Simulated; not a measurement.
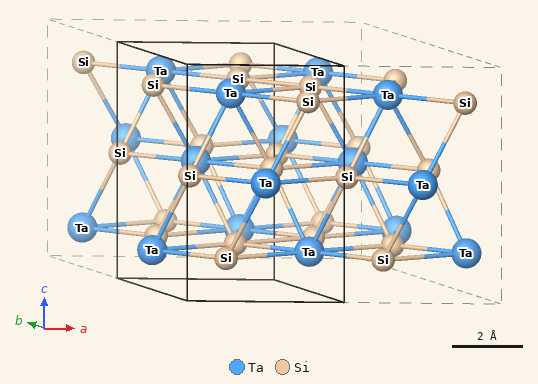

Drawn in the ball-and-stick manner and seen from a general direction. Shown are 2×2×1 repeats of the simulation cell, one of them outlined in solid lines.

Input used:
```yaml
crystal:
  lattice:
    - [4.5228165553, 0.0, 0.0]
    - [-2.2614082776, 3.9168740336, 0.0]
    - [0.0, 0.0, 6.8835733572]
  atoms:
    - { symbol: Ta, position: [0.5, 0.0, 0.5] }
    - { symbol: Ta, position: [0.5, 0.5, 0.8333333333] }
    - { symbol: Ta, position: [0.0, 0.5, 0.1666666667] }
    - { symbol: Si, position: [0.159267543, 0.318535086, 0.5] }
    - { symbol: Si, position: [0.840732457, 0.159267543, 0.8333333333] }
    - { symbol: Si, position: [0.681464914, 0.840732457, 0.1666666667] }
    - { symbol: Si, position: [0.840732457, 0.681464914, 0.5] }
    - { symbol: Si, position: [0.159267543, 0.840732457, 0.8333333333] }
    - { symbol: Si, position: [0.318535086, 0.159267543, 0.1666666667] }
basis:
  ecutwfc: 420
kpoints:
  mp_grid: { grid: [12, 12, 6] }
hamiltonian:
  xc: pbesol
scf:
  occupations: { method: gaussian, width: 0.15 }
output:
  forces: true
  stress: true
  eigenvalues: true
```
Run as:
```sh
dft run input.yaml --threads 2 --pin off --max-ram 5120MiB --backend cpu --events-out ev --progress --plain --runs-dir out
```

Theory: DFT PBEsol, scalar-relativistic, plane waves, PAW. Numerical settings: plane waves up to 420 eV, k-grid 12×12×6, Gaussian smearing of 0.15 eV, no spin polarisation.

### Predict the gap.

A metal: bands cross the Fermi level.

### What is the pressure at this volume?

The computed pressure is 12.4 GPa (compressed: it would expand). The stress isn't hydrostatic: its largest component is 24.1 GPa in size.

The starting point was a structure as deposited in the Crystallography Open Database. The cell was then strained or its atoms displaced on purpose. It was run through an electronic-structure code as a DFT input.

At this level of theory the run's own cell isn't at rest (compressed, at 12 GPa), so its distances can differ from those at equilibrium, the more so the softer the solid.

Timing: the PBEsol single point behind this (9 atoms in its input) took 7.2 s of wall time on 2 threads of Intel Xeon 6975P-C (Granite Rapids), with a peak memory of 0.59 GiB. The host was shared, and the program was a development build.
